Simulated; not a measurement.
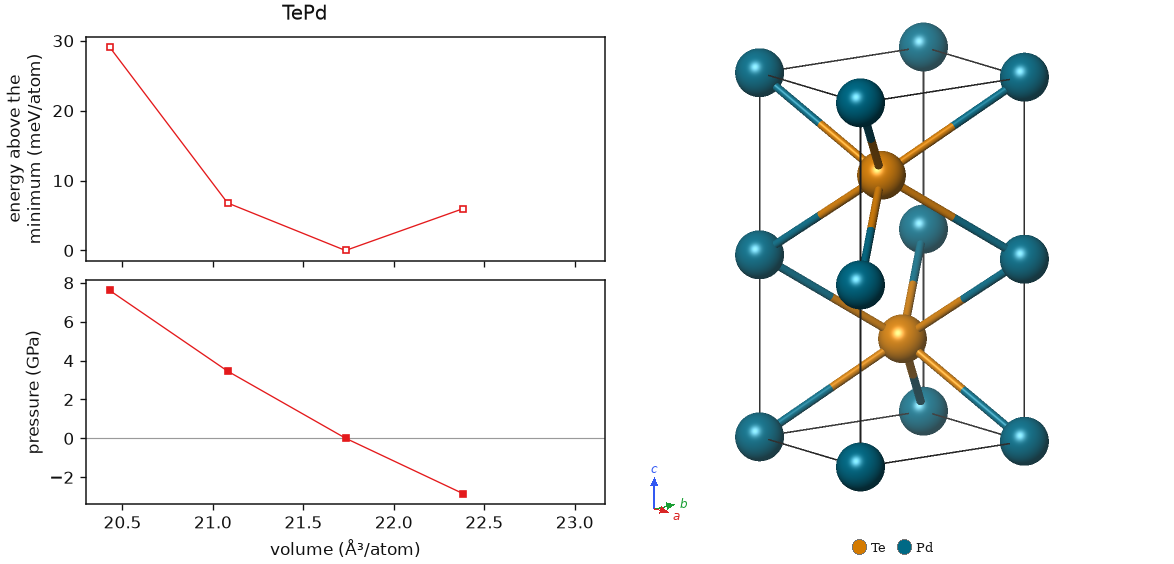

Plotted: energy above the minimum and pressure against volume for TePd, space group P6_3/mmc (No. 194). The conventional cell is drawn beside the plot.

Cell as given: a = 4.182 Å, b = 4.182 Å, c = 5.739 Å, α = 90.00°, β = 90.00°, γ = 120.00°; 4 atoms.

How it was computed, with an electronic-structure code: third-order Birch-Murnaghan fit to density functional energies at scaled volumes of the given relaxed cell, shape and atoms relaxed at each volume; energies count from the fitted minimum; plane waves with PAW datasets, Γ-centred k mesh. Level: r2SCAN, no spin polarisation.

wave cutoff 500 eV; k mesh 12×12×8; occupations Gaussian; smearing width 0.1 eV.

The point at volume 23.037 Å³/atom is left out of the plot. What does the calculation give there?

```tsv
volume (Å³/atom)	energy above the minimum (meV/atom)	pressure (GPa)
23.037	22.6	-5.24
```

Wall time of the runs with 4 atoms in the input, where recorded: r2SCAN fixed-volume relaxation (4 runs), 78 s to 2.2 min each; r2SCAN cell relaxation, 3.5 min. They ran on one thread of Arm Neoverse V2. This isn't a like-for-like benchmark. The hosts were shared, and the program was a development build.
